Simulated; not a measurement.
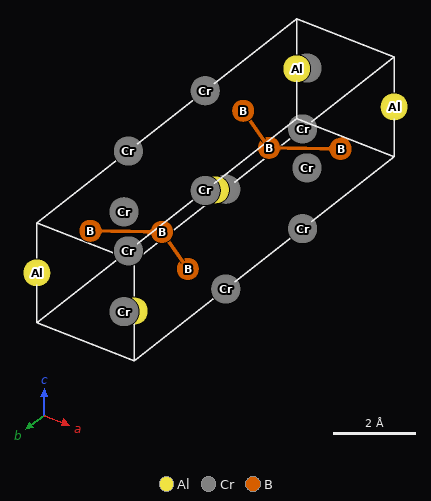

Normal modes of a crystal of AlCr₂B₂, space group Cmmm (No. 65), at the zone centre. The picture is a ball-and-stick view of the conventional cell (2 times the calculation's cell), seen from a free direction. Lengths and directions refer to the drawn axes. Only the shorter bonds are drawn.

These are results of an electronic-structure code, DFT PBE, scalar-relativistic, plane waves, PAW, not measurements. Set-up: plane-wave cutoff 420 eV; k-point mesh 14 × 14 × 12; occupations fermi dirac; smearing width 0.15 eV; no spin polarisation.

The frequencies depend somewhat on the k-mesh and the smearing.

**List the optical modes.**

The calculation's cell holds 5 atoms, so there are 12 optical modes, in 12 levels. The optical modes span 2B₁u + 2B₃u + 2B₃g + 2B₁g + 2A_g + 2B₂u. No level is unstable.

```tsv
level	symmetry	frequency (cm⁻¹)	activity
1	B₁u	270	infrared-active
2	B₃u	272	infrared-active
3	B₃g	284	Raman-active
4	B₁g	288	Raman-active
5	A_g	349	Raman-active
6	B₂u	380	infrared-active
7	B₃u	520	infrared-active
8	B₃g	565	Raman-active
9	B₂u	591	infrared-active
10	B₁u	597	infrared-active
11	A_g	687	Raman-active
12	B₁g	870	Raman-active
```

The crystal is a metal, so free carriers screen the infrared response.

The displacement patterns, 6 of the levels:

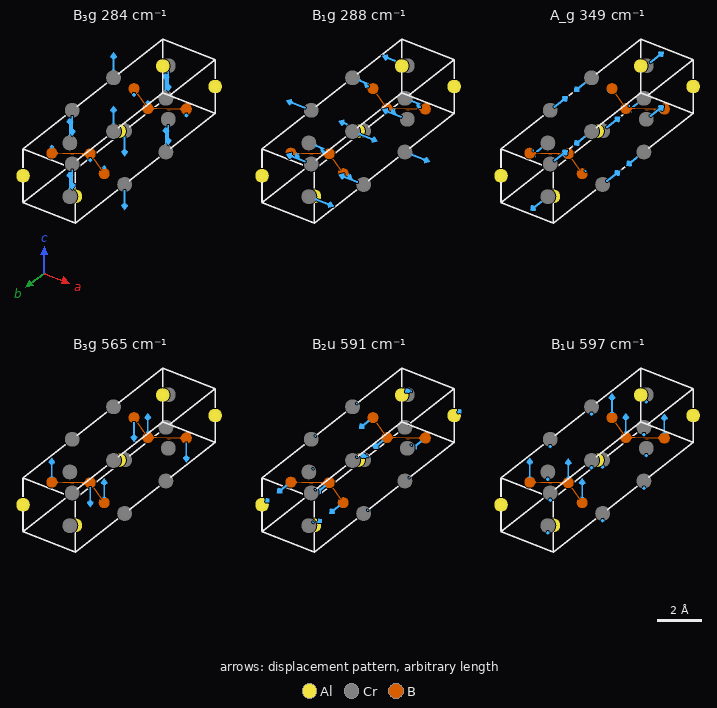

Run time: the PBE phonon run behind this took 12 min of wall time on one thread of Intel Xeon Platinum 8259CL (Skylake/Cascade Lake), with a peak memory of 1.7 GiB. Command: `dft run input.yaml --threads 1 --pin off --max-ram 2560MiB --backend cpu --events-out ev --progress --plain --runs-dir out`. The host was shared, so the time is rough. The program was a development build.
